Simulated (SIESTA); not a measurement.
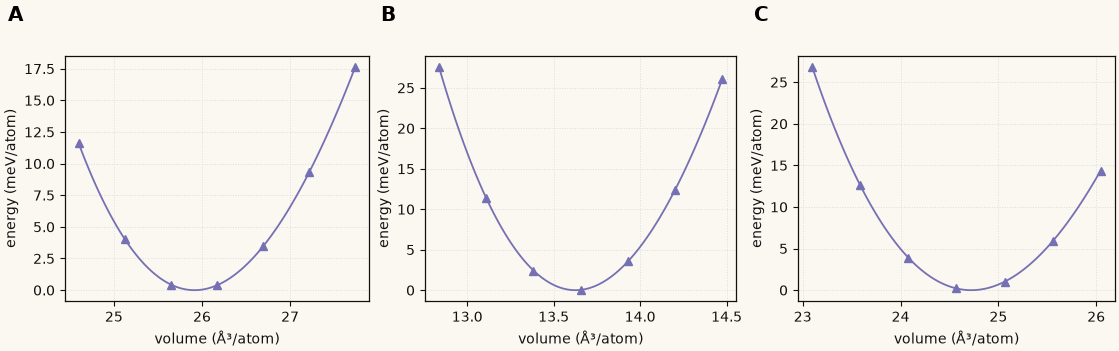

Each panel shows the energy against volume for one of these solids: MgSe, F-43m (No. 216); SiO₂, Fddd (No. 70); SiS₂, Ibam (No. 72).

Computed with SIESTA 5.4.2: DFT in numerical atomic orbitals with pseudopotentials, no spin polarisation; energies at scaled volumes of the given cell, shape and fractions fixed, counted from the fit's minimum, third-order Birch-Murnaghan fit. Level: LDA.

**Which panel belongs to which solid?**

A is MgSe (energy from 0.37 meV/atom to 17.64 meV/atom, V0 25.91 Å³/atom, B0 50.3 GPa); B is SiO₂ (energy from 0.04 meV/atom to 27.56 meV/atom, V0 13.63 Å³/atom, B0 175 GPa); C is SiS₂ (energy from 0.21 meV/atom to 26.84 meV/atom, V0 24.72 Å³/atom, B0 71.4 GPa).

For MgSe, limits of the calculation: mulliken charges of long orbitals.

For SiO₂, limits of the calculation: mulliken charges of long orbitals; the atomic fractions, and in a volume scan the shape, are frozen while scaling, which makes layered, chain and framework solids too stiff.

For SiS₂, limits of the calculation: mulliken charges of long orbitals; the atomic fractions, and in a volume scan the shape, are frozen while scaling, which makes layered, chain and framework solids too stiff.

Wall time of the runs, where recorded: LDA equation of state (3 runs, 2 to 12 atoms), 2.5 to 41 min each; LDA single point (6 runs, 12 atoms), 5.5 to 6.3 min each. They ran on one thread of Arm Neoverse V1 or Intel Xeon Platinum 8488C (Sapphire Rapids). The times give a sense of scale, and aren't a controlled comparison. The hosts were shared, so the times are rough.
